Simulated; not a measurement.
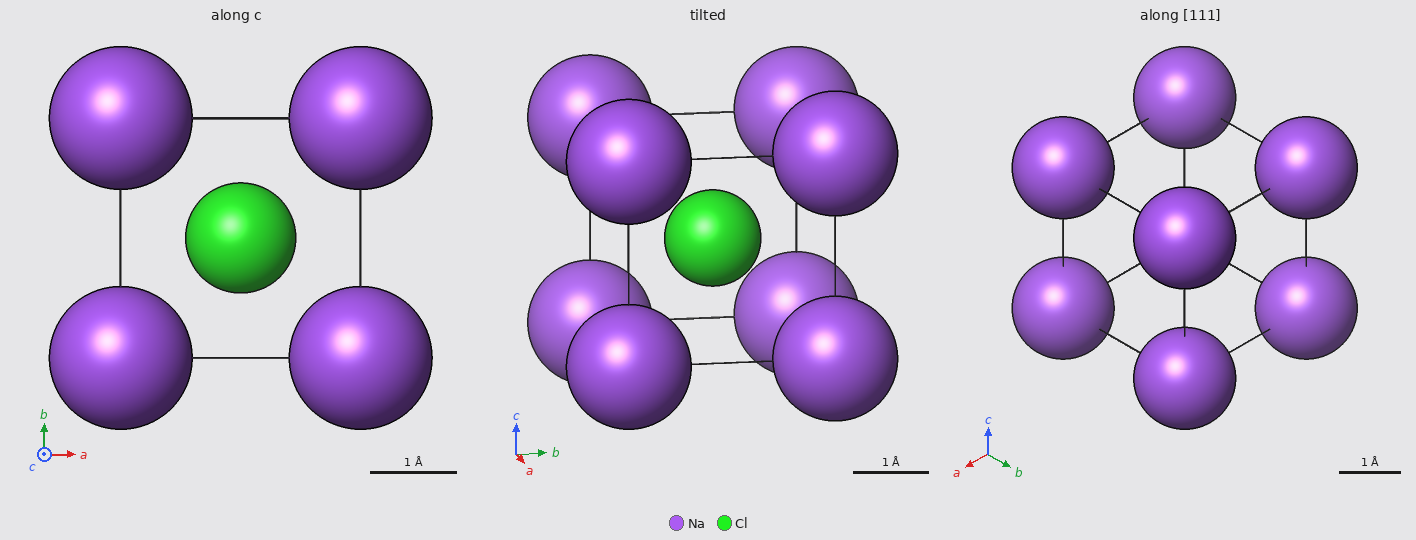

A spheres-only rendering, viewed along the c axis, slightly off an axis and along [111]. The wireframe shows the conventional unit cell.

Count the atoms and give the formula.

NaCl. The cell holds 1 Na, 1 Cl, counting shared atoms by their share.

Which of the Bravais lattices applies?

Primitive cubic.

Space group?

Pm-3m (No. 221), with Na on 1a and Cl on 1b.

What structure family is shown?

Caesium chloride (CsCl, B2) type.

The cell started as a structure as deposited in the Crystallography Open Database. The cell was then strained or its atoms displaced on purpose. The program was used for an electronic-structure calculation on it.

At this level of theory the cell isn't at rest (compressed, at 64 GPa), so its distances can differ from those at equilibrium, the more so the softer the solid.

Run time: the run behind this (2 atoms in its input) took 1.4 s (wall time) on one thread (processor not recorded). The program was a development build.
